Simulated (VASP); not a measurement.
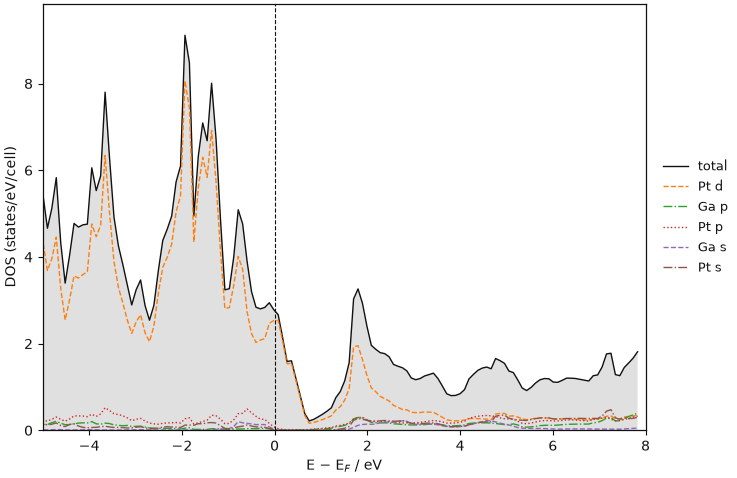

Density of states. Energies are counted from the Fermi level. The partial curves are projected inside the PAW spheres; the rest of the total lies in parts that aren't drawn and between the spheres.

This input was run:

POSCAR:
```
GaPt3
1.0
    3.9098775800      0.0000000000      0.0000000000
    0.0000000000      3.9098775800      0.0000000000
    0.0000000000      0.0000000000      3.9098775800
Ga Pt
1 3
Direct
    0.0000000000      0.0000000000      0.0000000000
    0.0000000000      0.5000000000      0.5000000000
    0.5000000000      0.5000000000      0.0000000000
    0.5000000000      0.0000000000      0.5000000000
```

INCAR.step1:
```
  PREC = Accurate
  ENCUT = 520
  EDIFF = 1E-6
  ISMEAR = 0
  SIGMA = 0.1
  LREAL = F
  LASPH = T
  NELM = 100
  ALGO = Fast
  ISIF = 2
  LWAVE = F
  LCHARG = T
  LMAXMIX = 4
  NBANDS = 30
```

KPOINTS.step1:
```
regular mesh
0
Gamma
  6 6 6
```

INCAR.step2:
```
  PREC = Accurate
  ENCUT = 520
  EDIFF = 1E-6
  ISMEAR = -5
  SIGMA = 0.1
  LREAL = F
  LASPH = T
  NELM = 100
  ALGO = Fast
  ISIF = 2
  LWAVE = F
  LCHARG = F
  LMAXMIX = 4
  LORBIT = 10
  NBANDS = 30
  NEDOS = 1001
  ICHARG = 11
```

KPOINTS.step2:
```
regular mesh
0
Gamma
  9 9 9
```

System: Pt₃Ga, space group Pm-3m, 4 atoms in the cell.

Computed with VASP 6.6.1: LDA, VASP PAW LDA potentials, release 64 (Ga_d, Pt), no spin polarisation, no spin-orbit coupling, 6×6×6 k mesh in the self-consistent step, 520 eV cutoff, Gaussian smearing of 0.1 eV.

Question: What is the density of states at the Fermi level?

Answer: It is a metal. The density of states at the Fermi level is about 2.7 per eV and cell (mean within 0.25 eV), or 0.67 per atom.

Question: What carries the states at the Fermi level?

Answer: By projected weight, the states within 0.3 eV of the Fermi level are Pt d almost alone (inside the spheres).

The density of states was taken on a 9×9×9 mesh with the tetrahedron method. Spin-orbit coupling is left out, which matters for Pt. The cell comes from a database of computed structures, and whether it is the stable form of this composition wasn't checked. The cell was derived from a database entry in an earlier step, so it needn't be the measured one.

The VASP run behind this (4 atoms in its input) took 43 s of wall time on one MPI rank of AMD EPYC 9R45 (Zen 5). Command: `mpirun -np 1 vasp_std > vasp.out`. The host was shared, so the time is rough.
